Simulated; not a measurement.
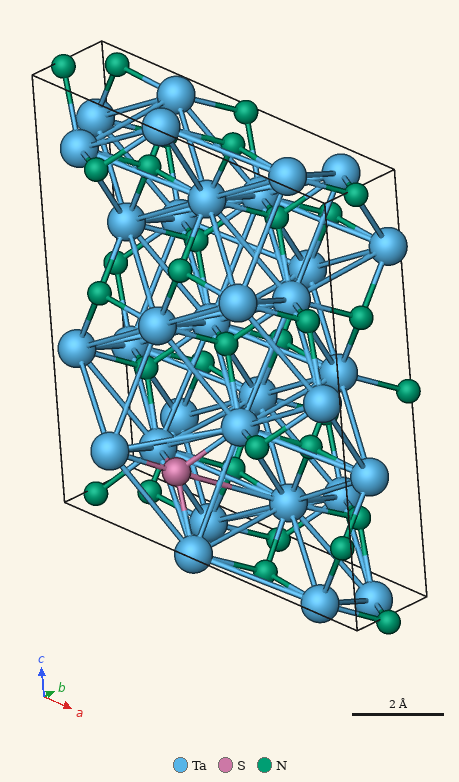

The structure as given in the input (ball-and-stick view of the cell of the calculation, seen slightly off an axis). An atom can appear more than once, as a periodic image.

**Ta₂₄SN₂₃: geometry relaxation (part 1 of 3)**

System: Ta₂₄SN₂₃ (defect cell, 48 atoms in the cell).
Method: DFT PBE, scalar-relativistic, plane waves, PAW, spin-polarised.

The structure derives from an entry of the Crystallography Open Database. The run did not end well.

**The input**
```yaml
crystal:
  lattice:
    - [-4.575, 2.641377, 4.94]
    - [4.575, -2.641377, 4.94]
    - [4.575, 7.924132, -4.94]
  atoms:
    - { symbol: Ta, position: [0.1732382932, 0.0020648512, 0.1718097633], spin: 0.5 }
    - { symbol: Ta, position: [0.6646819059, 0.4955834612, 0.1592203207] }
    - { symbol: Ta, position: [0.5, 0.833334, 0.333333] }
    - { symbol: Ta, position: [0.0, 0.333334, 0.333333] }
    - { symbol: Ta, position: [0.833333, 0.666667, 0.5] }
    - { symbol: Ta, position: [0.333333, 0.166667, 0.5] }
    - { symbol: Ta, position: [0.166666, 0.5, 0.666667] }
    - { symbol: Ta, position: [0.666666, 0.0, 0.666667] }
    - { symbol: Ta, position: [0.5, 0.333334, 0.833333] }
    - { symbol: Ta, position: [0.0, 0.833334, 0.833333] }
    - { symbol: Ta, position: [0.833333, 0.166667, 0.0] }
    - { symbol: Ta, position: [0.333333, 0.666667, 0.0] }
    - { symbol: Ta, position: [0.2377234737, 0.4199800573, 0.1669070873], spin: 0.5 }
    - { symbol: Ta, position: [0.75, 0.916666, 0.166667] }
    - { symbol: Ta, position: [0.5781768654, 0.2466412815, 0.3300447732], spin: 0.5 }
    - { symbol: Ta, position: [0.083334, 0.75, 0.333333] }
    - { symbol: Ta, position: [0.916667, 0.083333, 0.5] }
    - { symbol: Ta, position: [0.416667, 0.583333, 0.5] }
    - { symbol: Ta, position: [0.25, 0.916666, 0.666667] }
    - { symbol: Ta, position: [0.75, 0.416666, 0.666667] }
    - { symbol: Ta, position: [0.583334, 0.75, 0.833333] }
    - { symbol: Ta, position: [0.083334, 0.25, 0.833333] }
    - { symbol: Ta, position: [0.916667, 0.583333, 0.0] }
    - { symbol: Ta, position: [0.4198567864, 0.0857812575, -0.0019680562], spin: 0.5 }
    - { symbol: S, position: [0.3556299221, 0.1879697313, 0.1631498288], spin: 0.5 }
    - { symbol: "N", position: [0.859166, 0.6925, 0.166667] }
    - { symbol: "N", position: [0.6889276711, 0.0225116889, 0.3338824144] }
    - { symbol: "N", position: [0.1904430463, 0.5249798418, 0.3308367178] }
    - { symbol: "N", position: [0.025833, 0.859167, 0.5] }
    - { symbol: "N", position: [0.5209975262, 0.3629138797, 0.4982330812] }
    - { symbol: "N", position: [0.359166, 0.6925, 0.666667] }
    - { symbol: "N", position: [0.859166, 0.1925, 0.666667] }
    - { symbol: "N", position: [0.6925, 0.525834, 0.833333] }
    - { symbol: "N", position: [0.193490947, 0.0311661389, 0.834517435] }
    - { symbol: "N", position: [0.0222037756, 0.3556333961, -0.0013113685] }
    - { symbol: "N", position: [0.5267550139, 0.8586342601, 0.0031016149] }
    - { symbol: "N", position: [0.4487909213, 0.6136695935, 0.164591774] }
    - { symbol: "N", position: [0.9428238386, 0.1041292893, 0.1675107694] }
    - { symbol: "N", position: [0.7721233011, 0.4371782272, 0.3268842509] }
    - { symbol: "N", position: [0.2832787655, 0.9452303968, 0.3366320032] }
    - { symbol: "N", position: [0.109167, 0.275833, 0.5] }
    - { symbol: "N", position: [0.609167, 0.775833, 0.5] }
    - { symbol: "N", position: [0.4425, 0.109166, 0.666667] }
    - { symbol: "N", position: [0.9425, 0.609166, 0.666667] }
    - { symbol: "N", position: [0.775834, 0.9425, 0.833333] }
    - { symbol: "N", position: [0.275834, 0.4425, 0.833333] }
    - { symbol: "N", position: [0.1069287525, 0.7694046369, -0.004792235] }
    - { symbol: "N", position: [0.6179024907, 0.2875872442, 7.93223e-05] }
magnetization:
  spin_polarized: true
basis:
  ecutwfc: 420
  fft_grid_basis: typed
kpoints:
  mp_grid: { grid: [2, 2, 2] }
hamiltonian:
  xc: pbe
  pseudopotentials: { kind: paw }
scf:
  occupations: { method: gaussian, width: 0.05 }
output:
  forces: true
  stress: false
  eigenvalues: false
  bader: false
  write_density: false
  volumetric_format: npy
  populations: true
relax:
  adjacent_minimum: "off"
  max_steps: 30
  f_tol: 0.05
```

Machine: 8 threads of Arm Neoverse N1, 98 GiB of memory available, shared host.

Run as:
```bash
dft run input.yaml --threads 8 --pin off --max-ram 16384MiB --backend cpu --events-out ev --progress --plain --runs-dir out
```

**The program's output**
```
settings of this run that can trade accuracy for cost: output.eigenvalues: false. Do not mix this run's numbers with those of runs without the same settings; the input reference describes each key
Engine: dft, aarch64-unknown-linux-gnu
Pseudopotentials: kind: paw
Pseudopotential: Ta, paw, valence charge 13, recommended cutoff 420 eV (normal), Ta.paw
Pseudopotential: S, paw, valence charge 6, recommended cutoff 420 eV (normal), S.paw
Pseudopotential: N, paw, valence charge 5, recommended cutoff 420 eV (normal), N.paw
Functional definition: PBE
  parameter kappa = 0.804
  parameter beta = 0.06672455060314922
  exchange = pbe_x(kappa = kappa, mu = beta*pi^2/3)
  correlation = pbe_c(beta = beta)
Crystal: 48 atoms, lattice volume = 477.572 Å³
Basis set: ecut = 420 eV, 9363 PW (Γ), exchange–correlation on 100×100×144 points (8 copies of the dense FFT grid, shifted against one another)
Bands: 266, of which v1, the nominal top of the filled ones, is band 217 counted from 1 (216 counted from 0)
Symmetry: 1 space group operations
Space group: P1 (ITA 1), of the structure as read, at distance tolerance 7.8e-5 Å
Magnetic group: BNS 1.1 (UNI 1), of the structure as read, at distance tolerance 7.8e-5 Å
k-points: 8
Non-local potential: Ta, projectors of the file, l = 0: 3, l = 1: 2, l = 2: 2, l = 3: 1
Non-local potential: S, projectors of the file, l = 0: 2, l = 1: 2, l = 2: 2
Non-local potential: N, projectors of the file, l = 0: 2, l = 1: 2, l = 2: 1
PAW form: soft (Blöchl's): semilocal exchange-correlation on the pseudo side does not see the compensation charge
PAW one-centre angular grid: Ta, 590 points (default); XC on 64 Gauss nodes
PAW one-centre angular grid: S, 110 points (default); XC on 64 Gauss nodes
PAW one-centre angular grid: N, 110 points (default); XC on 64 Gauss nodes
Initial density: superposition of atomic densities (chi_scale 0.1, normalization cell, long waves kept (reshape's long-wave potential 0.19 eV rms))
Starting moments: Σ|m| = 2.5 μB on 5 of 48 sites
Initial wavefunctions: pseudopotential atomic-orbital guess
Functional: x = pbe(κ = 0.804, μ = 0.2195149727645171), c = pbe(β = 0.06672455060314922)
SCF iter   1: F=—  HF=-248067.239563 eV  |F-HF|=—  |Δ(HF+E_count)|=         —  Δρ=6.09e-2 (↑5.94e-2 ↓6.09e-2)  dr2=8.45e1  dr2_m=1.10e-1  M=0.853 μB ∫|m|=1.059 μB  β_m=0.30  ethr=3.10e-3  ⟨swp⟩=6.0  Hψ=17303  notcnv=0  defer=86
Mixer restart at iter 1: flushing history
preconditioner: auto → Kerker (q_TF=auto, 2.684 Å⁻¹)  [metal: Δε(μ)=0.012 eV  Ē_g=11.085 eV  σ=0.050 eV  W_gap=0.14  n_scr=154 (ndim 8)  ℏωp=26.4 eV  f_vac=0.000  D(μ)=22.72/eV (n_scr^D=204)]
spin=Collinear: Kerker preconditioning applied to the charge; magnetization (m = ρ↑ − ρ↓) channel mixes plain (no charge-response kernel on spin).
SCF iter   2: F=—  HF=-248061.313012 eV  |F-HF|=—  |Δ(HF+E_count)|=    5.93e0  Δρ=3.56e-2 (↑3.37e-2 ↓3.56e-2)  dr2=3.45e1  dr2_m=6.83e-2  M=0.615 μB ∫|m|=0.863 μB  β_m=0.49  ethr=3.10e-3  ⟨swp⟩=2.3  Hψ=6935  notcnv=0  defer=658
SCF iter   3: F=—  HF=-248064.124056 eV  |F-HF|=—  |Δ(HF+E_count)|=    2.81e0  Δρ=1.31e-2 (↑1.13e-2 ↓1.31e-2)  dr2=7.11e0  dr2_m=1.49e-2  M=0.223 μB ∫|m|=0.457 μB  β_m=0.75  ethr=3.10e-3  ⟨swp⟩=3.0  Hψ=6432  notcnv=0  defer=658
SCF iter   4: F=—  HF=-248063.172499 eV  |F-HF|=—  |Δ(HF+E_count)|=   9.52e-1  Δρ=2.39e-3 (↑2.39e-3 ↓2.37e-3)  dr2=9.75e-2  dr2_m=3.09e-4  M=0.013 μB ∫|m|=0.083 μB  β_m=0.84  ethr=1.64e-3  ⟨swp⟩=3.1  Hψ=6743  notcnv=0  defer=636
preconditioner: auto → Resta (q_TF=auto, 2.684 Å⁻¹)  ε∞=7.4  [insulator: Δε(μ)=0.105 eV  Ē_g=10.420 eV  σ=0.050 eV  W_gap=0.56  n_scr=154 (ndim 8)  ℏωp=26.4 eV  f_vac=0.000  D(μ)=9.80/eV (n_scr^D=68)  ε∞_Penn≈7.4]
spin=Collinear: Resta preconditioning applied to the charge; magnetization (m = ρ↑ − ρ↓) channel mixes plain (no charge-response kernel on spin).
SCF iter   5: F=—  HF=-248063.664052 eV  |F-HF|=—  |Δ(HF+E_count)|=         —  Δρ=1.34e-3 (↑1.34e-3 ↓1.14e-3)  dr2=7.83e-2  dr2_m=9.92e-5  M=0.005 μB ∫|m|=0.033 μB  β_m=0.84  ethr=2.25e-5  ⟨swp⟩=2.0  Hψ=7491  notcnv=0  defer=636
SCF iter   6: F=—  HF=-248063.687410 eV  |F-HF|=—  |Δ(HF+E_count)|=   2.34e-2  Δρ=5.88e-4 (↑5.88e-4 ↓5.16e-4)  dr2=2.10e-2  dr2_m=4.23e-5  M=0.004 μB ∫|m|=0.021 μB  β_m=0.89  ethr=1.81e-5  ⟨swp⟩=2.0  Hψ=5830  notcnv=0  defer=636
SCF iter   7: F=—  HF=-248063.687194 eV  |F-HF|=—  |Δ(HF+E_count)|=   2.16e-4  Δρ=3.44e-4 (↑3.44e-4 ↓3.29e-4)  dr2=1.31e-2  dr2_m=9.33e-6  M=0.003 μB ∫|m|=0.012 μB  β_m=0.82  ethr=4.85e-6  ⟨swp⟩=2.0  Hψ=4874  notcnv=0  defer=636
SCF iter   8: F=—  HF=-248063.686768 eV  |F-HF|=—  |Δ(HF+E_count)|=   4.26e-4  Δρ=2.01e-4 (↑2.01e-4 ↓1.99e-4)  dr2=2.53e-3  dr2_m=1.15e-6  M=0.001 μB ∫|m|=0.005 μB  β_m=0.67  ethr=3.02e-6  ⟨swp⟩=1.1  Hψ=4258  notcnv=0  defer=636
SCF iter   9: F=—  HF=-248063.686540 eV  |F-HF|=—  |Δ(HF+E_count)|=   2.28e-4  Δρ=5.67e-5 (↑5.67e-5 ↓5.61e-5)  dr2=1.50e-4  dr2_m=1.52e-7  M=0.001 μB ∫|m|=0.002 μB  β_m=0.73  ethr=5.84e-7  ⟨swp⟩=2.0  Hψ=4601  notcnv=0  defer=636
SCF iter  10: F=—  HF=-248063.686529 eV  |F-HF|=—  |Δ(HF+E_count)|=   1.01e-5  Δρ=2.18e-5 (↑2.18e-5 ↓2.09e-5)  dr2=5.06e-5  dr2_m=5.22e-8  M=0.000 μB ∫|m|=0.001 μB  β_m=0.67  ethr=3.47e-8  ⟨swp⟩=2.0  Hψ=5541  notcnv=0  defer=636
SCF iter  11: F=-248063.686527 eV  HF=-248063.686528 eV  |F-HF|=5.87e-7  |Δ(HF+E_count)|=   1.40e-6  Δρ=7.14e-6 (↑7.14e-6 ↓6.92e-6)  dr2=1.26e-6  dr2_m=1.25e-8  M=0.000 μB ∫|m|=0.001 μB  ethr=1.17e-8  ⟨swp⟩=2.0  Hψ=9763  notcnv=0
WARN: the starting moments were not kept: the SCF closed with an absolute magnetisation of 5.0e-4 μB, where they sum to 2.5 μB in size (5 sites). That is at most 0.1 of that sum. Measured as dr2_m measures the in/out step, that magnetisation stands 3.1e-9 eV from none, at or under the dr2_threshold of 6.3e-5 eV: it is no larger than a step whose dr2_m would equal this threshold. The system may hold no moment; this SCF shows only that its start led to no more than that. To try another start: raise the starting moments (crystal.atoms[].spin, magnetization.per_species, magnetization.initial_magnetization, or on a non-collinear deck that types none of these the spinor_matrix: blocks that start its atoms; where the total moment is fixed, keep their sum and leave initial_magnetization as it is; typed ones take the place of any that the run laid by itself, positive ones on a crystal's lanthanoids without a Hubbard term where scf.initial_density.shell_occupations: [] is typed) or, if the notice of its spin-set hold's release reads "site moments contracting" or "site moments show no strong build", lengthen the hold (scf.mixing.spin_hold: { on: { confirm: 4 } }). Each may lead to a state that holds a moment. A second SCF, from the converged charge density, with the starting moments and any scf.initial_density.shell_occupations laid on it anew, would have followed, and was not run: the deck does not ask for one (magnetization.retry_lost_moments is false, the default). To let it run, set magnetization.retry_lost_moments: true and run the deck again, where that key's refused combinations let it; where memory then withholds it, that run's warning says so.
SCF 1 converged in 11 iterations: F = -248063.686527 eV  dr2 = 1.26e-6
  greatest PAW one-centre occupation: 1.000 electrons in one spin orbital (limit 2), on the Ta atom at site 0 (counted from 0), in its partial waves of l = 0
relax step   1: F+E_penalty+E_count = -248063.68652749 eV  Δ(F+E_penalty+E_count) = +0.000e0 eV  max|allowed force component| = 1.322e1 eV/Å  Δτ_max = 0.0000 Å  (11 SCF iters, dr2 threshold 6.25e-5 eV, accepted)
Initial density: handed on by an earlier stage of this run
Starting moments: Σ|m| = 2.5 μB on 5 of 48 sites; this step starts from the density that it was given
Initial wavefunctions: those handed on with the density
iter 1 solved again at ethr=1.36e-3 eV; its pass at ethr=3.10e-3 eV (dr2=5.90e0 eV) is discarded
SCF iter   1: F=—  HF=-248071.130484 eV  |F-HF|=—  |Δ(HF+E_count)|=         —  Δρ=1.10e-2 (↑9.98e-3 ↓1.10e-2)  dr2=5.95e0  dr2_m=2.02e-2  M=-0.003 μB ∫|m|=0.073 μB  β_m=0.30  ethr=1.36e-3  ⟨swp⟩=1.2  Hψ=16069  notcnv=0  defer=563
preconditioner: auto → Resta (q_TF=auto, 2.684 Å⁻¹)  ε∞=7.4  [insulator: Δε(μ)=0.055 eV  Ē_g=10.446 eV  σ=0.050 eV  W_gap=0.55  n_scr=154 (ndim 8)  ℏωp=26.4 eV  f_vac=0.000  D(μ)=6.36/eV (n_scr^D=32)  ε∞_Penn≈7.4]
spin=Collinear: Resta preconditioning applied to the charge; magnetization (m = ρ↑ − ρ↓) channel mixes plain (no charge-response kernel on spin).
SCF iter   2: F=—  HF=-248071.250871 eV  |F-HF|=—  |Δ(HF+E_count)|=   1.20e-1  Δρ=7.23e-3 (↑6.56e-3 ↓7.23e-3)  dr2=2.28e0  dr2_m=1.07e-2  M=-0.002 μB ∫|m|=0.056 μB  β_m=0.55  ethr=1.36e-3  ⟨swp⟩=2.0  Hψ=5821  notcnv=0  defer=613
SCF iter   3: F=—  HF=-248071.203764 eV  |F-HF|=—  |Δ(HF+E_count)|=   4.71e-2  Δρ=1.27e-3 (↑1.27e-3 ↓1.25e-3)  dr2=6.50e-2  dr2_m=5.11e-4  M=-0.000 μB ∫|m|=0.018 μB  β_m=0.56  ethr=5.28e-4  ⟨swp⟩=3.0  Hψ=6784  notcnv=0  defer=620
SCF iter   4: F=—  HF=-248071.200409 eV  |F-HF|=—  |Δ(HF+E_count)|=   3.35e-3  Δρ=6.07e-4 (↑6.07e-4 ↓5.70e-4)  dr2=1.55e-2  dr2_m=9.13e-5  M=-0.000 μB ∫|m|=0.009 μB  β_m=0.61  ethr=1.50e-5  ⟨swp⟩=2.0  Hψ=5818  notcnv=0  defer=620
SCF iter   5: F=—  HF=-248071.202412 eV  |F-HF|=—  |Δ(HF+E_count)|=   2.00e-3  Δρ=2.82e-4 (↑2.82e-4 ↓2.72e-4)  dr2=1.66e-3  dr2_m=1.54e-5  M=0.000 μB ∫|m|=0.005 μB  β_m=0.67  ethr=3.58e-6  ⟨swp⟩=2.0  Hψ=4526  notcnv=0  defer=620
SCF iter   6: F=—  HF=-248071.202984 eV  |F-HF|=—  |Δ(HF+E_count)|=   5.72e-4  Δρ=9.42e-5 (↑9.37e-5 ↓9.42e-5)  dr2=2.17e-4  dr2_m=8.83e-7  M=0.000 μB ∫|m|=0.002 μB  β_m=0.72  ethr=3.83e-7  ⟨swp⟩=2.0  Hψ=5818  notcnv=0  defer=620
SCF iter   7: F=-248071.202986 eV  HF=-248071.203023 eV  |F-HF|=3.65e-5  |Δ(HF+E_count)|=   3.87e-5  Δρ=3.19e-5 (↑3.19e-5 ↓3.18e-5)  dr2=4.57e-5  dr2_m=2.27e-8  M=0.000 μB ∫|m|=0.001 μB  ethr=2.31e-8  ⟨swp⟩=2.0  Hψ=11993  notcnv=0
the starting moments were not kept: the SCF closed with an absolute magnetisation of 5.7e-4 μB, where they sum to 2.5 μB in size (5 sites). That is at most 0.1 of that sum. Measured as dr2_m measures the in/out step, that magnetisation stands 4.5e-9 eV from none, at or under the dr2_threshold of 1.0e-4 eV: it is no larger than a step whose dr2_m would equal this threshold.
SCF 2 converged in 7 iterations: F = -248071.202986 eV  dr2 = 4.57e-5
  greatest PAW one-centre occupation: 1.000 electrons in one spin orbital (limit 2), on the Ta atom at site 23 (counted from 0), in its partial waves of l = 0
relax step   2: F+E_penalty+E_count = -248071.20298637 eV  Δ(F+E_penalty+E_count) = -7.516e0 eV  max|allowed force component| = 3.874e0 eV/Å  Δτ_max = 0.1948 Å  (7 SCF iters, dr2 threshold 1.00e-4 eV, accepted)
[... from here on the SCF iterations and repeated set-up lines of each step are left out, up to the last step ...]
SCF 3 converged in 8 iterations: F = -248074.333168 eV  dr2 = 5.69e-6
relax step   3: F+E_penalty+E_count = -248074.33316799 eV  Δ(F+E_penalty+E_count) = -3.130e0 eV  max|allowed force component| = 2.431e0 eV/Å  Δτ_max = 0.2000 Å  (8 SCF iters, dr2 threshold 1.00e-4 eV, accepted)
SCF 4 converged in 10 iterations: F = -248077.326069 eV  dr2 = 5.72e-6
relax step   4: F+E_penalty+E_count = -248077.32606900 eV  Δ(F+E_penalty+E_count) = -2.993e0 eV  max|allowed force component| = 4.713e0 eV/Å  Δτ_max = 0.1952 Å  (10 SCF iters, dr2 threshold 1.00e-4 eV, accepted)
SCF 5 converged in 10 iterations: F = -248081.097238 eV  dr2 = 2.49e-6
relax step   5: F+E_penalty+E_count = -248081.09723780 eV  Δ(F+E_penalty+E_count) = -3.771e0 eV  max|allowed force component| = 3.650e0 eV/Å  Δτ_max = 0.1945 Å  (10 SCF iters, dr2 threshold 1.00e-4 eV, accepted)
SCF 6 converged in 9 iterations: F = -248087.384669 eV  dr2 = 7.21e-6
relax step   6: F+E_penalty+E_count = -248087.38466879 eV  Δ(F+E_penalty+E_count) = -6.287e0 eV  max|allowed force component| = 2.791e0 eV/Å  Δτ_max = 0.1930 Å  (9 SCF iters, dr2 threshold 1.00e-4 eV, accepted)
SCF 7 converged in 9 iterations: F = -248092.606438 eV  dr2 = 8.08e-6
relax step   7: F+E_penalty+E_count = -248092.60643788 eV  Δ(F+E_penalty+E_count) = -5.222e0 eV  max|allowed force component| = 2.685e0 eV/Å  Δτ_max = 0.1920 Å  (9 SCF iters, dr2 threshold 1.00e-4 eV, accepted)
SCF 8 converged in 9 iterations: F = -248096.677573 eV  dr2 = 2.70e-5
relax step   8: F+E_penalty+E_count = -248096.67757302 eV  Δ(F+E_penalty+E_count) = -4.071e0 eV  max|allowed force component| = 2.605e0 eV/Å  Δτ_max = 0.2000 Å  (9 SCF iters, dr2 threshold 1.00e-4 eV, accepted)
SCF 9 converged in 9 iterations: F = -248101.050594 eV  dr2 = 7.92e-5
relax step   9: F+E_penalty+E_count = -248101.05059360 eV  Δ(F+E_penalty+E_count) = -4.373e0 eV  max|allowed force component| = 1.591e0 eV/Å  Δτ_max = 0.1944 Å  (9 SCF iters, dr2 threshold 1.00e-4 eV, accepted)
SCF 10 converged in 9 iterations: F = -248104.143742 eV  dr2 = 1.74e-5
```

The run behind this (48 atoms in its input) lasted 24 min of wall time on 8 threads of Arm Neoverse N1. The machine was shared, and the program was a development build.
